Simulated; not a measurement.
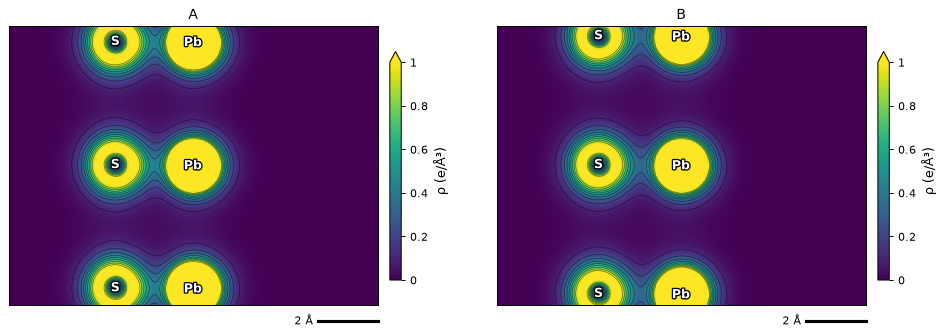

PbS. The valence electron density of two cells that differ in size and shape, on the (010) plane of each (indices in the axes of the calculation cell), at one length scale and on one colour scale: B has 54.1 Å³ an atom and A 46.6.

These are results of DFT PBE+D3(BJ), scalar-relativistic, plane waves, PAW, not measurements.

The larger cell:

```xyz
4
Lattice="11.6372 0.0000 0.0000 0.0000 3.0945 3.0062 0.0000 -3.0945 3.0062" Properties=species:S:1:pos:R:3 pbc="T T T"
Pb    7.2684   -1.5473    3.0461
Pb    4.3688    1.5473    3.0461
S     7.1415    1.5473    3.0925
S     4.4957   -1.5473    3.0925
```

The smaller cell: a = 10.959 Å, b = 4.123 Å, c = 4.123 Å, α = 89.97°, β = 90.00°, γ = 90.00°.

### What does the compression do to the bonding and the properties?

From the larger cell to the smaller, the shortest Pb–S contact goes from 2.77 to 2.61 Å, and the density at its midpoint from 0.33 to 0.43 e/Å³; the pressure goes from −1.1 to 2.2 GPa.

Timing: of two timed runs behind this (PBE+D3(BJ) single point; inputs of 4 atoms), the shorter needed 8.1 s of wall time and the longer 8.5 s, on one thread (processor not recorded). The program was a development build.
